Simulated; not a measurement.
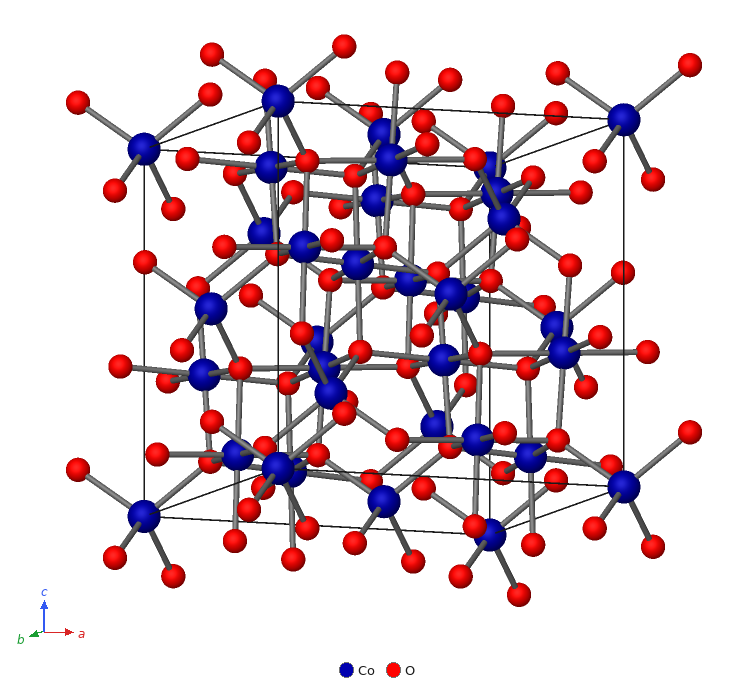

Ball-and-stick drawing of the structure, looking from a general direction. One conventional unit cell is framed, with atoms on its boundary repeated. A few atoms beyond the faces are included. Cell: a = 8.102 Å, b = 8.102 Å, c = 8.102 Å, α = 90.00°, β = 90.00°, γ = 90.00°.

What is this?

- The solid is Co$_{3}$O$_{4}$.
- Its lattice is face-centred cubic, its space group Fd-3m (No. 227).
- In the cell are 24 Co, 32 O, which makes 8 formula units.
- O bonds to four Co in a distorted tetrahedral arrangement at about 1.9 Å. Co takes two kinds of site: 16d with six O in a distorted octahedral arrangement at about 1.9 Å; 8a with four O in a tetrahedral arrangement at about 1.9 Å.
- The bonds build a three-dimensional framework.

The model was built from a structure listed in the Materials Project. A relaxation with DFT PBE, scalar-relativistic, plane waves, PAW gave the geometry drawn.

Timing: the PBE cell relaxation behind this (14 atoms in its input) took 34 s of wall time on 4 threads of Intel Xeon Platinum 8488C (Sapphire Rapids), with a peak memory of 1.1 GiB. The host was shared with other jobs. The program was a development build.
